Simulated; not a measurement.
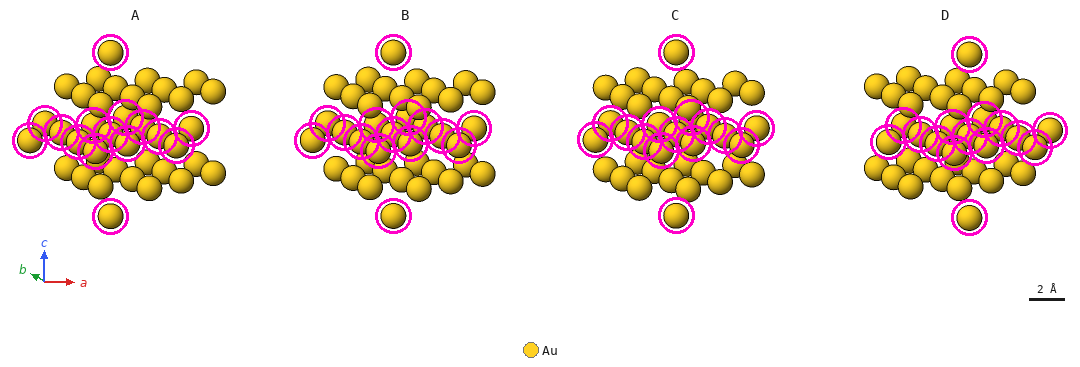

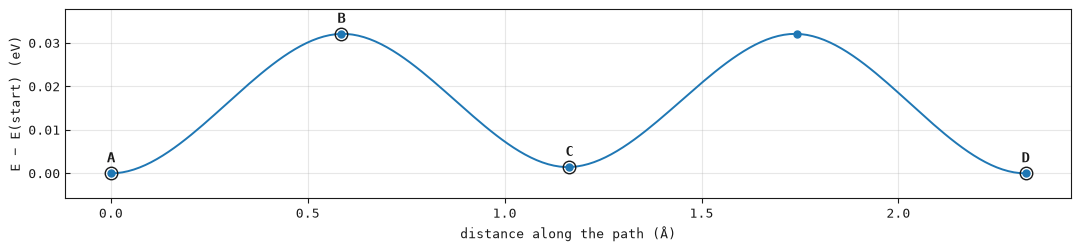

NEB run on a 2-atom cell of Au (set up in P6_3/mmc). Images are numbered from 0 (start) to 4 (end). Frames A to D are images 0, 1, 2, 4. Style: spheres-only. Shown: the atoms within 5.7 Å of the middle of the path, slightly off an axis. The moving atom is ringed, with any periodic copies.

Method: DFT, PBE, PAW with the program's default frozen-core files, scalar-relativistic.

The input:
```yaml
crystal:
  lattice:
    - [2.9, 0.0, 0.0]
    - [-1.45, 2.511473671, 0.0]
    - [0.0, 0.0, 4.88]
  atoms:
    - { symbol: Au, position: [0.3333333333, 0.6666666667, 0.75] }
    - { symbol: Au, position: [0.6666666667, 0.3333333333, 0.25] }
kpoints:
  mp_grid: { grid: [9, 9, 5] }
scf:
  occupations: { method: fermi_dirac, width: 0.05 }
hamiltonian:
  xc: pbe
  pseudopotentials: { kind: paw }
output:
  forces: true
neb:
  images: 3
  f_tol: 0.05
  max_iterations: 40
  relax_end_points: true
  final_atoms:
    - { symbol: Au, position: [1.3333333333, 0.6666666667, 0.75] }
    - { symbol: Au, position: [0.6666666667, 0.3333333333, 0.25] }
```

Command:
```bash
dft run input.yaml --threads 4 --pin off --max-ram 4096MiB --backend cpu --events-out ev --progress --plain --runs-dir out
```

Question: Read off the barrier and say what moves.

Answer: The path has more than one stage, and so few images may leave a stage unresolved. An Au atom travels furthest, 2.90 Å from end to end, along +a, on a path that bends up to 0.38 Å away from the straight line. At the highest image its nearest neighbour (Au) is 2.84 Å away, against 2.90 Å at the start, and the surrounding atoms stand up to 0.21 Å off the mean of their end positions. The barrier is about 0.032 eV in both directions, with image 1 at the top; the ends have the same energy. The profile has 2 maxima (images 1, 3) with a dip at image 2 (0.001 eV), so the process runs in steps. The band converged in 5 iterations. The largest component of the band force went from 1 to 0.044 eV/Å. The climbing image converged on the top of the path.

Timing: the run behind this (2 atoms in its input) needed 3.9 min of wall time on 4 threads of Arm Neoverse N1, with a peak memory of 1 GiB. The host was shared, so the time is rough. The program was a development build.
